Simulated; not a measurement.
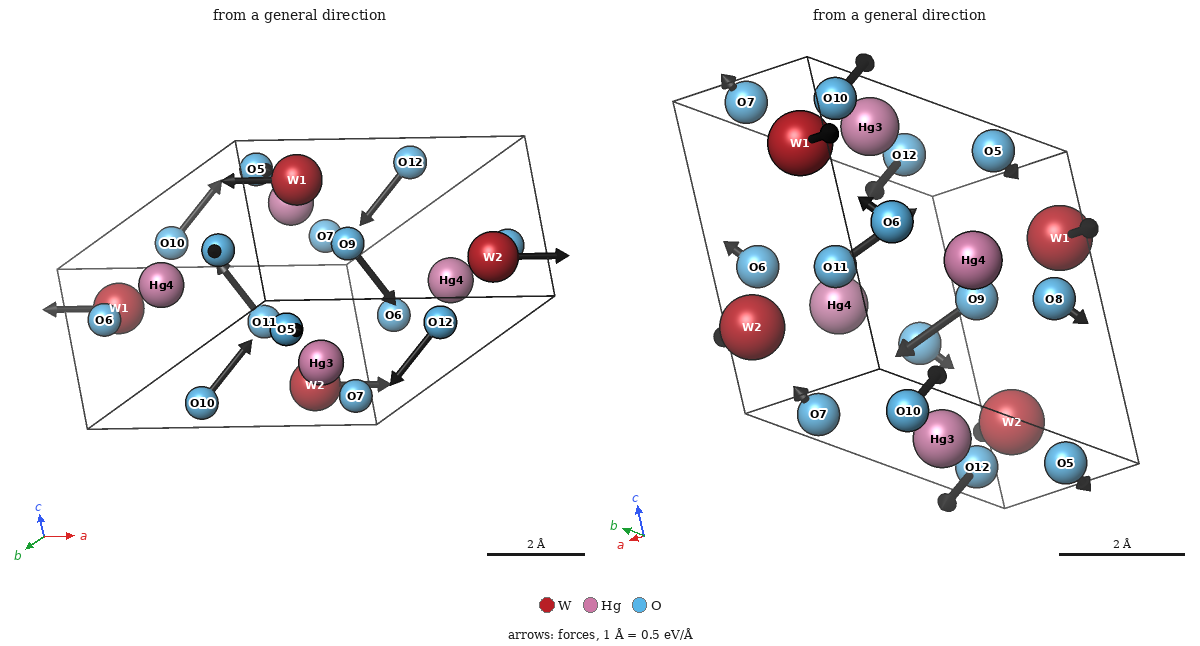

The image is a spheres-only drawing of a crystal, viewed from two general directions. The edges of the simulation cell are marked. The arrows are the computed forces on the atoms.

System: HgWO$_{4}$. The calculation used DFT, PAW plane waves, PBE, with plane waves up to 420 eV, 5×5×5 k-points, Fermi-Dirac smearing of 0.1 eV, no spin polarisation.

### Is the structure at rest?

No. The atoms still feel forces of up to about 0.68 eV/Å, far above a usual threshold of 0.01 to 0.03 eV/Å.

### Which atom carries the strongest force?

O9, O10, O11 and O12, about 0.68 eV/Å.

Provenance: a measured structure from the Crystallography Open Database, scaled to 101.2 % of the listed volume; not relaxed. The program was used for an electronic-structure calculation on it.

The run behind this (12 atoms in its input) took 2.2 min of wall time on one thread (processor not recorded). The program was a development build.
